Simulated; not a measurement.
# NiO2 (R-3m): relaxation of the atoms with BLYP+D3(BJ)

Aim: the relaxation of the atoms of NiO2 with BLYP+D3(BJ).

Program: an electronic-structure code. These are calculated values, not measurements. Logs are shortened: lines on timing, memory, paths and dates and some standing lists are left out, and cuts for length are marked.

**1. The undisturbed crystal**

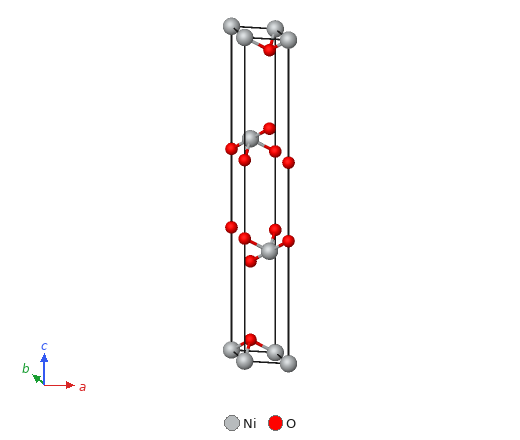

The structure, seen slightly off an axis (nickel light grey, oxygen red).

The cell comes from a database or a generator and needn't be the stable form of this composition.

**2. Relaxation of the atoms, BLYP+D3(BJ), non-collinear spin, random start, spin-orbit coupling (atoms moved at random, drawn with an rms of 0.05 Å)**

input.yaml reads:

```yaml
crystal:
  lattice:
    - [1.4021288975, 0.8095194964, 6.9742947559]
    - [-1.4021288975, 0.8095194964, 6.9742947559]
    - [0.0, -1.6190389928, 6.9742947559]
  atoms:
    - { symbol: Ni, position: [0.013229, 0.004947, -0.010256], spin: 0.8, spin_axis: [0.548559, 0.182436, -0.815966] }
    - { symbol: O, position: [0.371157, 0.394296, 0.369142] }
    - { symbol: O, position: [0.619657, 0.629426, 0.620926] }
kpoints:
  mp_grid: { grid: [8, 8, 8] }
scf:
  occupations: { method: cold, width: 0.01 }
hamiltonian:
  xc: blyp
  dispersion: d3bj
  pseudopotentials: { kind: all_electron, lapw: { basis_error: 0.001 } }
magnetization:
  noncollinear: true
  spin_orbit: true
output:
  forces: true
  stress: true
relax:
  f_tol: 0.005
  max_steps: 60
```

Potentials or basis: all-electron LAPW, relativistic spinors.

Started as:

```console
$ dft run input.yaml --threads 4 --pin off --max-ram 10240MiB --backend cpu --events-out ev --progress --plain --runs-dir out
```

Standard output:

```text
Warning: RAYON_NUM_THREADS=4 ignored (pool sized by the plan → 4); use --threads N
The last accepted step is kept in <dir> (removed where the run ends without a failure and the disk answers)
LAPW: plane waves up to 11.936 Å⁻¹, error target 1.0e-3 eV per atom; Dirac's equation on spinors; O in spheres of 0.786 Å, 8 of its electrons in bands; Ni in spheres of 0.974 Å, 18 of its electrons in bands (how accurate: hamiltonian.pseudopotentials.lapw.basis_error, Limitations)
Engine: dft, aarch64-unknown-linux-gnu
Pseudopotentials: kind: all_electron
Pseudopotential: Ni, LAPW, valence charge 18, lapw/all_electron/dirac/gaussian/Ni, Dirac's equation, gaussian nucleus
Pseudopotential: O, LAPW, valence charge 8, lapw/all_electron/dirac/gaussian/O, Dirac's equation, gaussian nucleus
Functional definition: BLYP
  parameter beta = 0.0042
  parameter a = 0.04918
  parameter b = 0.132
  parameter c = 0.2533
  parameter d = 0.349
  exchange = b88_x(beta = beta)
  correlation = lyp_c(a = a, b = b, c = c, d = d)
Crystal: 3 atoms, lattice volume = 47.497 Å³
Basis set: ecut = 542.8050459792316 eV, 1383 PW (Γ), FFT grids on a1−a3, a2−a3, a3, exchange–correlation at level 2
Bands: 42, of which v1, the nominal top of the filled ones, is band 34 counted from 1 (33 counted from 0)
Symmetry: 1 space group operations
Magnetic group: BNS 1.1 (UNI 1), of the structure as read, at distance tolerance 3.6e-5 Å
k-points: 512
Non-local potential: Ni, projectors of the file, none
Non-local potential: O, projectors of the file, none
Initial density: superposition of atomic densities (chi_scale 0.1, normalization cell, long waves kept (reshape's long-wave potential 0.74 eV rms))
Starting moments: Σ|m| = 0.8 μB on 1 of 3 sites
Initial wavefunctions: plane waves of lowest kinetic energy (no species holds an atomic orbital)
Functional: x = b88, c = lyp
iter 1 solved again at ethr=1.88e-2 eV; its pass at ethr=1.00e-1 eV (dr2=6.39e0 eV) is discarded
SCF iter   1: F=—  HF=-45492.738338 eV  |F-HF|=—  |Δ(HF+E_count)|=         —  Δρ=1.15e-1  dr2=6.38e0  dr2_m=2.23e-1  ethr=1.88e-2  |M|=5.40e-3 ∫|m|=2.27e-1 μB  β_m=0.30  ⟨swp⟩=2.0  Hψ=151519  notcnv=0
preconditioner: auto → none  [insulator: Δε(μ)=0.721 eV  Ē_g=12.730 eV  σ=0.010 eV  W_gap=1.00  n_scr=4 (ndim 8)  ℏωp=25.3 eV  f_vac=0.424  D(μ)=0.00/eV (n_scr^D=0)  ε∞_Penn≈4.9]
SCF iter   2: F=—  HF=-45494.160734 eV  |F-HF|=—  |Δ(HF+E_count)|=    1.42e0  S|Δr|=    0.00e0  Δρ=1.21e-1  dr2=9.56e0  dr2_m=1.22e-1  ethr=1.88e-2  |M|=1.64e-4 ∫|m|=1.75e-1 μB  β_m=0.30  ⟨swp⟩=2.9  Hψ=66684  notcnv=0
SCF iter   3: F=—  HF=-45491.272364 eV  |F-HF|=—  |Δ(HF+E_count)|=    2.89e0  S|Δr|=    0.00e0  Δρ=3.71e-2  dr2=8.81e-1  dr2_m=5.92e-2  ethr=1.88e-2  |M|=1.29e-3 ∫|m|=1.76e-1 μB  β_m=0.30  ⟨swp⟩=2.0  Hψ=65029  notcnv=0
SCF iter   4: F=—  HF=-45491.300253 eV  |F-HF|=—  |Δ(HF+E_count)|=   2.79e-2  S|Δr|=    0.00e0  Δρ=3.40e-2  dr2=1.17e0  dr2_m=3.19e-2  ethr=2.59e-3  |M|=8.14e-4 ∫|m|=1.53e-1 μB  β_m=0.30  ⟨swp⟩=3.0  Hψ=68385  notcnv=0
iter 5 solved again at ethr=1.06e-4 eV; its pass at ethr=2.59e-3 eV (dr2=3.61e-2 eV) is discarded
SCF iter   5: F=—  HF=-45491.162289 eV  |F-HF|=—  |Δ(HF+E_count)|=   1.38e-1  S|Δr|=    0.00e0  Δρ=1.05e-2  dr2=3.63e-2  dr2_m=1.80e-2  ethr=1.06e-4  |M|=6.52e-4 ∫|m|=1.27e-1 μB  β_m=0.30  ⟨swp⟩=2.3  Hψ=115309  notcnv=0
SCF iter   6: F=—  HF=-45491.166770 eV  |F-HF|=—  |Δ(HF+E_count)|=         —  Δρ=7.90e-3  dr2=4.03e-3  dr2_m=1.02e-2  ethr=1.06e-4  |M|=5.29e-4 ∫|m|=1.08e-1 μB  β_m=0.30  ⟨swp⟩=2.9  Hψ=68744  notcnv=0
the basis was enlarged: its passes take 2.3 MiB over the memory plan, 4 of 4 planned eigensolver slots
SCF iter   7: F=—  HF=-45491.168936 eV  |F-HF|=—  |Δ(HF+E_count)|=   2.17e-3  S|Δr|=    0.00e0  Δρ=6.06e-3  dr2=5.71e-4  dr2_m=6.00e-3  ethr=1.18e-5  |M|=4.31e-4 ∫|m|=9.09e-2 μB  β_m=0.30  ⟨swp⟩=2.6  Hψ=67580  notcnv=0
Mixer restart at iter 7: flushing history
spin-set hold released at iteration 7 (site moments contracting): the magnetisation degrees of freedom join the quasi-Newton model from the next iteration; the mixer history was flushed
SCF iter   8: F=—  HF=-45491.170733 eV  |F-HF|=—  |Δ(HF+E_count)|=   1.80e-3  S|Δr|=    0.00e0  Δρ=4.69e-3  dr2=2.02e-3  dr2_m=3.60e-3  ethr=1.68e-6  |M|=3.50e-4 ∫|m|=7.69e-2 μB  β_m=0.65  ⟨swp⟩=2.4  Hψ=66465  notcnv=0
SCF iter   9: F=—  HF=-45491.257251 eV  |F-HF|=—  |Δ(HF+E_count)|=   8.65e-2  S|Δr|=    0.00e0  Δρ=2.42e-2  dr2=6.58e-1  dr2_m=4.26e-4  ethr=1.68e-6  |M|=1.37e-4 ∫|m|=3.67e-2 μB  β_m=0.27  ⟨swp⟩=4.1  Hψ=84727  notcnv=0  recentre
[... 41 lines left out ...]
SCF iter   1: F=—  HF=-45491.259479 eV  |F-HF|=—  |Δ(HF+E_count)|=         —  Δρ=3.71e-5  dr2=2.55e-7  dr2_m=3.90e-13  ethr=7.49e-10  |M|=8.58e-9 ∫|m|=6.15e-7 μB  β_m=0.30  ⟨swp⟩=2.0  Hψ=89088  notcnv=0
preconditioner: auto → none  [insulator: Δε(μ)=1.389 eV  Ē_g=12.121 eV  σ=0.010 eV  W_gap=1.00  n_scr=4 (ndim 8)  ℏωp=25.3 eV  f_vac=0.445  D(μ)=0.00/eV (n_scr^D=0)  ε∞_Penn≈5.3]
SCF iter   2: F=—  HF=-45491.259479 eV  |F-HF|=—  |Δ(HF+E_count)|=   1.26e-7  S|Δr|=    0.00e0  Δρ=3.07e-5  dr2=4.57e-7  dr2_m=2.27e-13  ethr=7.49e-10  |M|=7.12e-9 ∫|m|=5.10e-7 μB  β_m=0.29  ⟨swp⟩=2.0  Hψ=62976  notcnv=0
SCF iter   3: F=—  HF=-45491.259479 eV  |F-HF|=—  |Δ(HF+E_count)|=   4.32e-8  S|Δr|=    0.00e0  Δρ=2.82e-5  dr2=4.95e-7  dr2_m=1.70e-13  ethr=7.49e-10  |M|=6.36e-9 ∫|m|=4.45e-7 μB  β_m=0.24  ⟨swp⟩=2.0  Hψ=62976  notcnv=0
iter 4 solved again at ethr=7.65e-12 eV; its pass at ethr=7.49e-10 eV (dr2=2.60e-9 eV) is discarded
SCF iter   4: F=-45491.259479 eV  HF=-45491.259479 eV  |F-HF|=1.03e-9  |Δ(HF+E_count)|=   2.92e-8  S|Δr|=    0.00e0  Δρ=3.92e-6  dr2=2.68e-9  dr2_m=2.40e-14  ethr=9.51e-12 (applied; sched 7.65e-12)  |M|=3.55e-9 ∫|m|=2.54e-7 μB  ⟨swp⟩=2.0  Hψ=106613  notcnv=0
the starting moments were not kept: the SCF closed with an absolute magnetisation of 2.5e-7 μB, where they sum to 0.8 μB in size (1 site). That is at most 0.1 of that sum. Measured as dr2_m measures the in/out step, that magnetisation stands 1.6e-14 eV from none, at or under the dr2_threshold of 2.5e-8 eV: it is no larger than a step whose dr2_m would equal this threshold.
SCF 4 converged in 4 iterations: F = -45491.259479 eV  dr2 = 2.68e-9
relax step   4: F+E_penalty+E_count = -45491.25947918 eV  Δ(F+E_penalty+E_count) = -1.215e-7 eV  max|allowed force component| = 1.324e-2 eV/Å  Δτ_max = 0.0000 Å  (4 SCF iters, accepted)
SCF iter   1: F=—  HF=-45491.259491 eV  |F-HF|=—  |Δ(HF+E_count)|=         —  Δρ=1.10e-4  dr2=4.81e-6  dr2_m=5.54e-14  ethr=2.33e-7  |M|=3.38e-9 ∫|m|=5.24e-7 μB  β_m=0.30  ⟨swp⟩=3.1  Hψ=78454  notcnv=0
preconditioner: auto → none  [insulator: Δε(μ)=1.390 eV  Ē_g=12.125 eV  σ=0.010 eV  W_gap=1.00  n_scr=4 (ndim 8)  ℏωp=25.3 eV  f_vac=0.445  D(μ)=0.00/eV (n_scr^D=0)  ε∞_Penn≈5.3]
SCF iter   2: F=—  HF=-45491.259492 eV  |F-HF|=—  |Δ(HF+E_count)|=   1.17e-6  S|Δr|=    0.00e0  Δρ=1.30e-4  dr2=1.13e-5  dr2_m=2.00e-14  ethr=1.41e-8  |M|=2.99e-9 ∫|m|=3.11e-7 μB  β_m=0.30  ⟨swp⟩=3.0  Hψ=64673  notcnv=0
SCF iter   3: F=—  HF=-45491.259490 eV  |F-HF|=—  |Δ(HF+E_count)|=   2.74e-6  S|Δr|=    0.00e0  Δρ=4.06e-5  dr2=5.66e-7  dr2_m=1.54e-14  ethr=1.41e-8  |M|=2.78e-9 ∫|m|=3.86e-7 μB  β_m=0.33  ⟨swp⟩=2.0  Hψ=63016  notcnv=0
iter 4 solved again at ethr=1.22e-10 eV; its pass at ethr=1.66e-9 eV (dr2=4.15e-8 eV) is discarded
SCF iter   4: F=—  HF=-45491.259490 eV  |F-HF|=—  |Δ(HF+E_count)|=   1.50e-7  S|Δr|=    0.00e0  Δρ=1.19e-5  dr2=4.14e-8  dr2_m=8.10e-15  ethr=1.22e-10  |M|=1.96e-9 ∫|m|=1.56e-7 μB  β_m=0.42  ⟨swp⟩=2.0  Hψ=106514  notcnv=0
SCF iter   5: F=—  HF=-45491.259490 eV  |F-HF|=—  |Δ(HF+E_count)|=   6.30e-8  S|Δr|=    0.00e0  Δρ=2.04e-5  dr2=4.64e-7  dr2_m=3.70e-15  ethr=1.22e-10  |M|=1.32e-9 ∫|m|=1.04e-7 μB  β_m=0.27  ⟨swp⟩=3.0  Hψ=65568  notcnv=0  recentre
SCF iter   6: F=-45491.259490 eV  HF=-45491.259490 eV  |F-HF|=2.26e-10  |Δ(HF+E_count)|=   4.92e-8  S|Δr|=    0.00e0  Δρ=3.12e-6  dr2=2.47e-9  dr2_m=3.12e-15  ethr=1.22e-10  |M|=1.15e-9 ∫|m|=9.86e-8 μB  ⟨swp⟩=2.4  Hψ=63378  notcnv=0
the starting moments were not kept: the SCF closed with an absolute magnetisation of 9.8e-8 μB, where they sum to 0.8 μB in size (1 site). That is at most 0.1 of that sum. Measured as dr2_m measures the in/out step, that magnetisation stands 2.1e-15 eV from none, at or under the dr2_threshold of 2.5e-8 eV: it is no larger than a step whose dr2_m would equal this threshold.
SCF 5 converged in 6 iterations: F = -45491.259490 eV  dr2 = 2.47e-9
relax step   5: F+E_penalty+E_count = -45491.25948956 eV  Δ(F+E_penalty+E_count) = -1.038e-5 eV  max|allowed force component| = 1.273e-3 eV/Å  Δτ_max = 0.0008 Å  (6 SCF iters, accepted)
SCF converged after 6 iterations
Stability not checked: this state was not tested for a lower state beside it, because cold or Methfessel-Paxton smearing, or corrected tetrahedra, fill the levels in a way that the test cannot read (fill_not_monotonic; see scf.lower_state_search)
Magnetization: |M| = 0.0000 μB,  M = (-0.0000, -0.0000, +0.0000) μB
Absolute magnetization: 0.0000 μB (∫|m|)
  site 0: m = (-0.0000, -0.0000, +0.0000) μB, |m| = 0.0000 μB  (R = 0.97 Å)
  site 1: m = (+0.0000, +0.0000, -0.0000) μB, |m| = 0.0000 μB  (R = 0.79 Å)
  site 2: m = (-0.0000, -0.0000, +0.0000) μB, |m| = 0.0000 μB  (R = 0.79 Å)
Free energy (F): -45491.259490 eV
Harris-Foulkes:  -45491.259490 eV  (|F-HF|=2.26e-10)
Internal energy: -45491.259490 eV  (E = F + TS)
E sigma→0 (E₀):  -45491.259490 eV
Fermi energy:    2.746517 eV
Step filling:    the computed levels leave a gap of 1.3898 eV = 139.0 smearing widths at the electron count; against every level under it full and every level over it empty, smearing changes F+E_penalty+E_count by +0.00e0 meV and its σ→0 estimate by +0.00e0 meV
--- Per-component energies (eV) ---
  E_band       = -2666.205749
  E_kinetic    = 46159.847209
  E_xc         = -2205.009979
  E_electrostatic = -89445.377045  (all electrons and nuclei)
  E_disp       = -0.719675  (pairwise vdW)
  E_smearing   = -0.000000  (= −TS)
  E_closure    = 0.000000  (closes the sum)
  E_atoms      = -45472.507346  (free atoms, spherical and without spin; not in F)
  Σ components = -45491.259490   (vs F -45491.259490, Δ=0.00e0)
  Basis errors (estimates in eV, not in F): energy 5.5e-4 per atom: plane waves 5.2e-4 (3.2e-4 summed), levels above the bands 0.0e0, relativity 9.3e-8, radial functions 3.6e-5, core shells 4.5e-7; eigenvalues (radial functions only) 2.1e-6; not estimated: angular momenta, meshes, grids; target (lapw.basis_error) 1.0e-3; muffin-tin radii O 0.786 Å, Ni 0.974 Å
--- Forces (eV/Å), atoms counted from 1 ---
  atom   1  Ni    -0.00008635    -0.00005311     0.00004898
  atom   2  O     -0.00005709     0.00004038     0.00118630
  atom   3  O      0.00014731     0.00001109    -0.00129147
  max |Σ_I F_I| component: 5.62e-5 eV/Å
--- Stress (GPa, compression-positive) ---
        3.115751       0.000220      -0.000632
        0.000220       3.115817       0.000092
       -0.000632       0.000092      -0.527807
  P = ⅓ Tr σ = 1.9013 GPa (19.013 kbar)
--- Relaxed structure (5 steps of the walk, 5 accepted, 0 SCFs on fresh bases) ---
  F+E_penalty+E_count = -45491.25948956 eV   max|allowed force component| = 1.273e-3 eV/Å
  atoms:
    - { symbol: Ni, position: [0.0013488699753332035, 0.009555633095123832, -0.006729962718069232] }
    - { symbol: O, position: [0.3809115984681521, 0.3891160368961987, 0.3728335743712876] }
    - { symbol: O, position: [0.6217825315565149, 0.6299973300086776, 0.6137083883467817] }
```

Run time: 38 min. Hardware: 4 threads of Arm Neoverse V2, shared host; peak memory 4.6 GiB.

Results:

- Free energy: -45491.2595 eV
- Energy gained by relaxing: 28.6 meV/atom
- Ionic steps: 5
- Pressure after relaxing: 1.9 GPa
- Band gap on the k mesh: 1.39 eV
- Net moment: 0.00 μB per cell
- Absolute moment: 0.00 μB per cell

The path:
```csv
step,energy change (eV),largest force (eV/Å)
1,0.0000,1.6932
2,-0.0556,1.0348
3,-0.0859,0.0139
4,-0.0859,0.0137
5,-0.0859,0.0013
```

Final structure:
```
Ni O
1.0
     1.40213    0.80952    6.97429
    -1.40213    0.80952    6.97429
     0.00000   -1.61904    6.97429
Ni O
1 2
Direct
  0.00135 0.00956 0.99327
  0.38091 0.38912 0.37283
  0.62178 0.63000 0.61371
```

Moments on the atoms (μB; x, y, z):
```
Ni  0.00 0.00 0.00
O   0.00 0.00 0.00
O   0.00 0.00 0.00
```

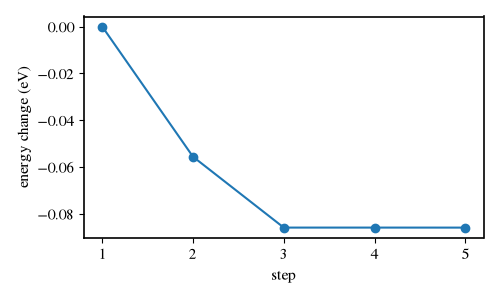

Energy along the run.

Caveat: the magnetic state may not be the lowest; the starting moments weren't kept.
